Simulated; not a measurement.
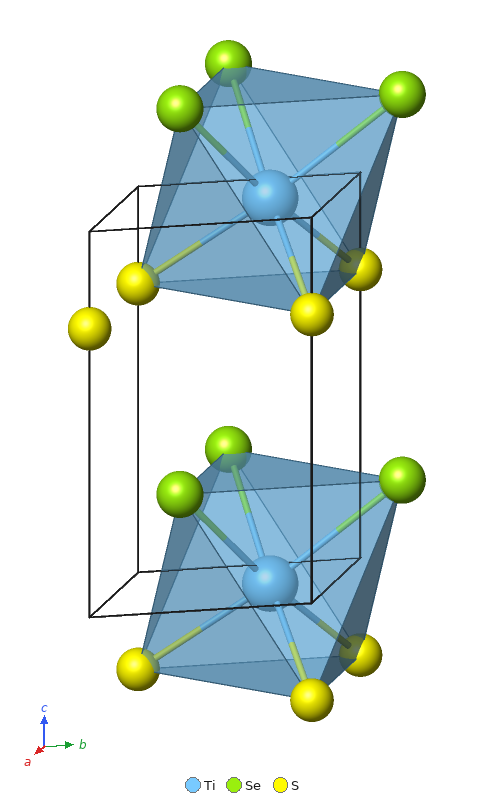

The figure gives a polyhedral picture of the atoms, viewed slightly off an axis. The edges of the conventional unit cell are marked. A few atoms beyond the faces are included. Cell: a = 3.42 Å, b = 3.42 Å, c = 5.75 Å, α = 90.00°, β = 90.00°, γ = 120.00°.

Source of the structure: a structure listed in the Materials Project. Earlier steps of the study may have refined or changed the cell and positions. It was run through an electronic-structure code as a DFT input.

### Summary of the structure:

Formula: TiSeS. It belongs to space group P3m1 (No. 156) and has a primitive hexagonal lattice. It has 3 atoms to the cell (1 Ti, 1 Se, 1 S). Ti is linked to three Se and three S in a distorted octahedral arrangement (about 2.6 Å to Se, 2.4 Å to S). Se is linked to three Ti in a trigonal pyramidal arrangement at about 2.6 Å. S bonds to three Ti in a trigonal pyramidal arrangement at about 2.4 Å. Some metal-metal contacts may not be counted. The contacts within bonding distance build TiSeS layers parallel to (001).

Setup: unnamed code, DFT PBEsol, scalar-relativistic, plane waves, PAW; wavefunction cutoff 420 eV, k-points on a 15×15×8 grid, Gaussian smearing of 0.1 eV, no spin polarisation.

### What is the band gap, if any?

No gap: in this calculation bands cross the Fermi level.

### What charge does Bader's analysis assign to each element?

Ti +1.61 e; Se -0.71 e; S -0.90 e.

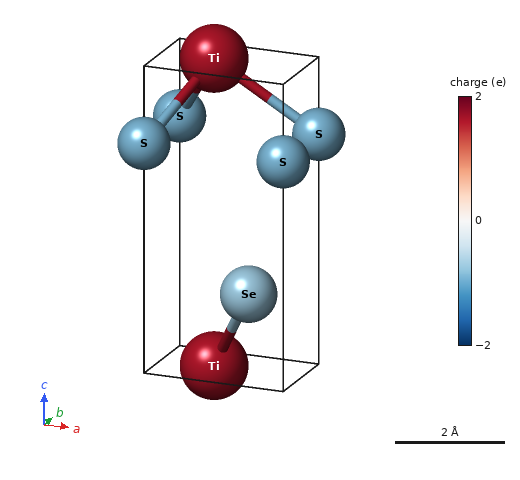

The atoms coloured by those charges. The run's cell of 3 atoms is drawn.

### Has the structure come to rest?

No. The largest force is 0.16 eV/Å, on Se. The pressure is -0.6 GPa, so the cell would contract.

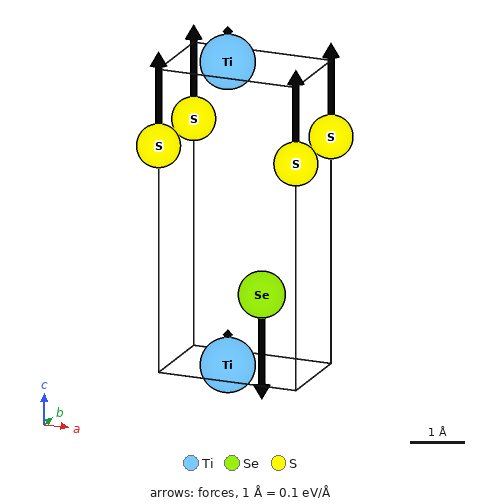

The forces as arrows. The run's cell of 3 atoms is drawn.

Timing: the PBEsol single point behind this (3 atoms in its input) needed 66 s of wall time on one thread (processor not recorded). The program was a development build.
